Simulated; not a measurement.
System: Rh (space group P6_3/mmc).

Calculation: plane-wave DFT, no spin polarisation; energies at scaled volumes of the given cell, shape and fractions fixed, counted from the fit's minimum, third-order Birch-Murnaghan fit. All runs: no spin polarisation.

| setting | value |
| --- | --- |
| occupations | Fermi–Dirac |
| smearing width | 0.05 eV |
| potentials | built-in PAW |

Settings that differ: PBEsol: density cutoff 1680 eV, wave cutoff 420 eV, k mesh 11×11×6; r2SCAN: density cutoff 2000 eV, wave cutoff 500 eV, k mesh 11×11×6; PBE0: density cutoff 1680 eV, wave cutoff 420 eV, k mesh 6×6×4.

What does the calculation give for the energy against volume, with one curve for each functional? The cases: PBEsol; r2SCAN; PBE0.

The fitted equilibrium volumes, smallest first, are PBE0 13.500, PBEsol 13.556, r2SCAN 13.766 Å³/atom. The fitted bulk moduli, smallest first, are r2SCAN 279.6, PBEsol 293.0, PBE0 297.7 GPa.

PBEsol:
```tsv
volume (Å³/atom)	energy (meV/atom)
13.44	1
13.73	2
14.02	13
14.30	34
14.59	62
14.87	97
15.16	138
```

r2SCAN:
```tsv
volume (Å³/atom)	energy (meV/atom)
13.44	7
13.73	0
14.02	4
14.30	17
14.59	38
14.87	66
15.16	101
```

PBE0:
```tsv
volume (Å³/atom)	energy (meV/atom)
13.44	0
13.73	4
14.02	17
14.30	39
14.59	69
14.87	106
15.16	149
```

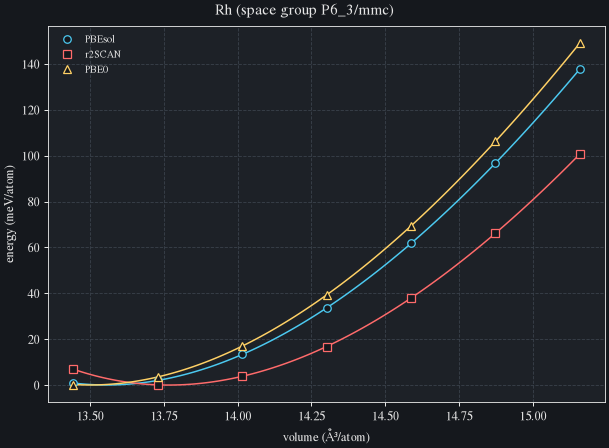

Limits of the calculation: coarse k mesh (PBE0); the atomic fractions, and in a volume scan the shape, are frozen while scaling, which makes layered, chain and framework solids too stiff.

Run times: 24 timed runs behind this (inputs of 2 atoms) needed 1.6 to 92 s of wall time each (median 4.3 s), on 1 to 2 threads of Arm Neoverse V1 or Intel Xeon at 2.3 GHz. For example: PBEsol single point (7 runs), 1.6 to 1.9 s each on one thread; PBEsol equation of state, 12 s on one thread; PBE0 single point (7 runs), 12 to 14 s each on 2 threads; PBE0 equation of state, 92 s on 2 threads. Each time covers all that its run computed. The hosts were shared, and the program was a development build.
